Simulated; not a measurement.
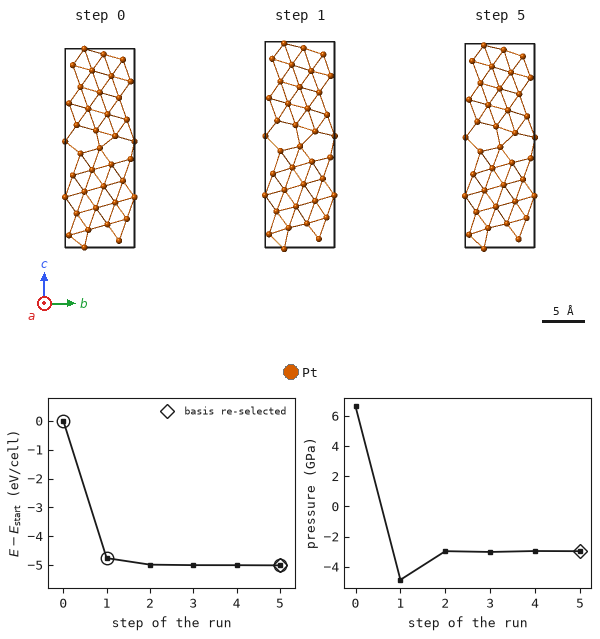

Frames of a relaxation of an interface cell of composition Pt, marked on the history of the run. A ball-and-stick model of the cell of the calculation (origin shifted), seen along the a axis.

Case: symmetric tilt boundary Sigma 9 (2 2 1), mirror between planes, shift [0, 0.5].

These are results of an electronic-structure code, DFT PBE, scalar-relativistic, plane waves, PAW, not measurements. (plane-wave cutoff 420 eV; k-point mesh 12 × 4 × 2; occupations gaussian; smearing width 0.1 eV; no spin polarisation; cell relaxed at fixed a, b, alpha, beta, gamma; force threshold 0.02 eV/Å; at most 60 steps)

What happens along the run?

The energy falls by 5.012 eV per cell of the calculation in 4 accepted moves (5 points after the start). Largest force component: 8.7 eV/Å at the start, 0.0072 eV/Å at the end. Pressure: 6.63 GPa at the start and −2.97 GPa at the end. At 1 point the geometry stayed and the basis and grid were re-selected for the new cell (energy shift of 5.6 meV per cell of the calculation at most each time). The largest moves relative to the cell, 0.18 Å, are those of Pt atoms. Cell: a unchanged at 2.807 Å, b unchanged at 8.422 Å, c 24.121 → 24.712 Å (+2.5 %). Volume +2.5 %. Some distances before and after: Pt–Pt 2.181 → 2.571 Å, Pt–Pt 2.762 → 2.855 Å, Pt–Pt 2.807 → 2.893 Å, Pt–Pt 2.807 → 2.727 Å. Energy changes below include the shifts from bases selected anew. From step 0 to 1: Pt atoms move most (0.21 Å), volume +3.5 %, energy −4.761 eV per cell of the calculation. From step 1 to 5: Pt atoms move most (0.06 Å), volume −1.0 %, energy −0.251 eV per cell of the calculation.

| step | E − E(0), meV/atom | largest force component, eV/Å | pressure, GPa | volume, Å³/atom | note |
| --- | --- | --- | --- | --- | --- |
| 0 | 0.00 | 8.6608 | 6.63 | 15.841 |  |
| 1 | -132.24 | 0.7012 | -4.86 | 16.397 |  |
| 2 | -138.54 | 0.3055 | -2.97 | 16.227 |  |
| 3 | -139.01 | 0.0574 | -3.02 | 16.232 |  |
| 4 | -139.06 | 0.0071 | -2.96 | 16.230 |  |
| 5 | -139.22 | 0.0072 | -2.97 | 16.230 | same geometry, new basis |

The PBE cell relaxation behind this (36 atoms in its input) took 16 min of wall time on 4 threads of AMD EPYC 9R45 (Zen 5), with a peak memory of 8.2 GiB. The command was `dft run input.yaml --threads 4 --pin off --max-ram 11264MiB --backend cpu --events-out ev --progress --plain --runs-dir out`. The host was shared, and the program was a development build.
